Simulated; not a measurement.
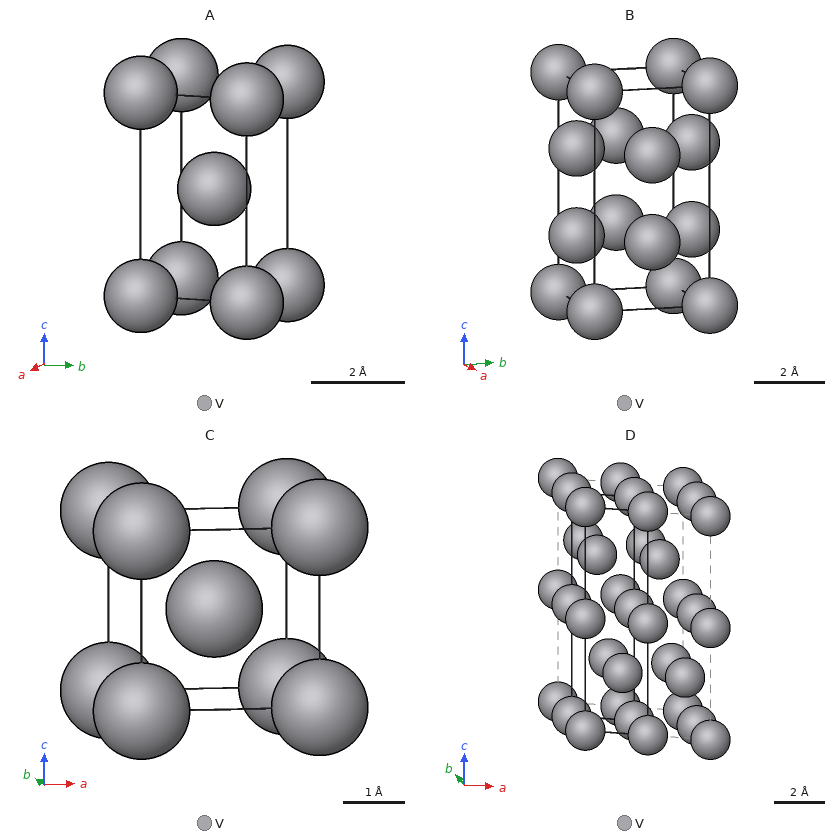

Four structures of V, each relaxed to rest (conventional cells in solid outline, small ones repeated, each panel with its own scale). Method: DFT PBE, scalar-relativistic, plane waves, PAW, without spin polarisation.

What are the structures shown?

A: 2 atoms a cell on a body-centred tetragonal lattice, I4/mmm; B: 5 atoms a cell on a primitive tetragonal lattice, P4/mmm; C: body-centred cubic (W type), Im-3m; D: double hexagonal close-packed (α-La type), P6_3/mmc.

Rank them by energy, lowest first.

C, then A (+95 meV/atom), D (+239 meV/atom) and B (+831 meV/atom), energies at zero smearing.

Collect the results in a table.

| panel | structure | E − E(lowest) (meV/atom) | volume (Å³/atom) | gap (eV) |
| --- | --- | --- | --- | --- |
| C | Im-3m | 0 | 13.5 | metal |
| A | I4/mmm | 95 | 13.6 | metal |
| D | P6_3/mmc | 239 | 13.9 | metal |
| B | P4/mmm | 831 | 15.3 | metal |

Some of these may be structure types tried for this composition rather than known phases, and the most stable form need not be among them. Gaps are taken on the k-mesh, the band path or extra points of each run.

Wall-clock times: PBE single point, 2 s on 4 threads of Arm Neoverse V1; PBE cell relaxation (3 runs), 73 s to 2.2 min each on one thread (processor not recorded). The times give a sense of scale, and aren't a controlled comparison. Some hosts were shared with other jobs. The program was a development build.
